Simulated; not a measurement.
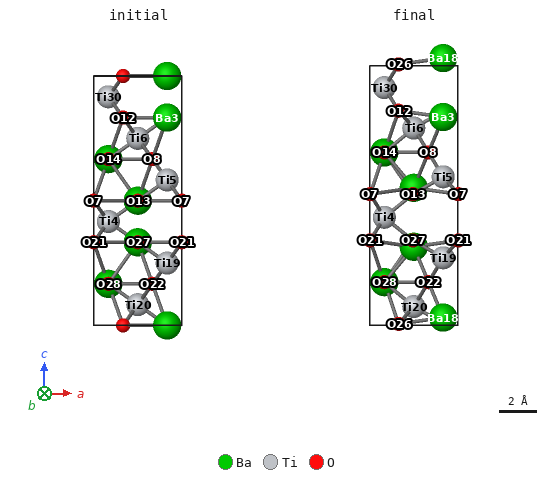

The structure of an interface cell of composition BaTiO₃ before (left) and after (right) a relaxation, at one scale.

A ball-and-stick model of the cell of the calculation (origin shifted), seen along the b axis.

Case: symmetric tilt boundary Sigma 3 (1 1 1), mirror on a plane, shift [0, 0].

Theory: DFT PBEsol, scalar-relativistic, plane waves, PAW. Settings: plane-wave cutoff 420 eV; k-point mesh 6 × 6 × 2; occupations gaussian; smearing width 0.05 eV; no spin polarisation; cell relaxed at fixed a, b, alpha, beta, gamma; force threshold 0.02 eV/Å; at most 60 steps.

**What changed between the two?**

The energy falls by 13.808 eV per cell of the calculation in 7 accepted moves (9 points after the start). Largest force component: 21 eV/Å at the start, 0.0059 eV/Å at the end. Pressure: 10.11 GPa at the start and −2.12 GPa at the end. The SCF was repeated twice at an unchanged geometry on a basis and grid sized afresh for the cell, which shifted the energy by 81.9 meV per cell of the calculation at most. The largest moves relative to the cell, 0.43 Å, are those of Ba atoms. Largest moves by element: Ba 0.43 Å, Ti 0.15 Å, O 0.10 Å. Cell: a = b unchanged at 5.614 Å, c 13.752 → 14.307 Å (+4.0 %). Volume +4.0 %. Near-neighbour distances that change, for instance: Ba–Ba 2.292 → 3.250 Å, Ba–O 2.807 → 2.537 Å, Ba–Ti 3.438 → 3.626 Å, Ba–Ti 3.438 → 3.295 Å. Among the angles between lasting bonds that change: Ba–O–Ba 180.0° → 165.6°, O–Ti–O 180.0° → 170.2°, Ti–O–Ti 180.0° → 170.7°. Cost: 84 s on 4 threads of AMD EPYC 9R45 96-Core Processor (Zen 5), on a shared host, peak memory 1.9 GiB.
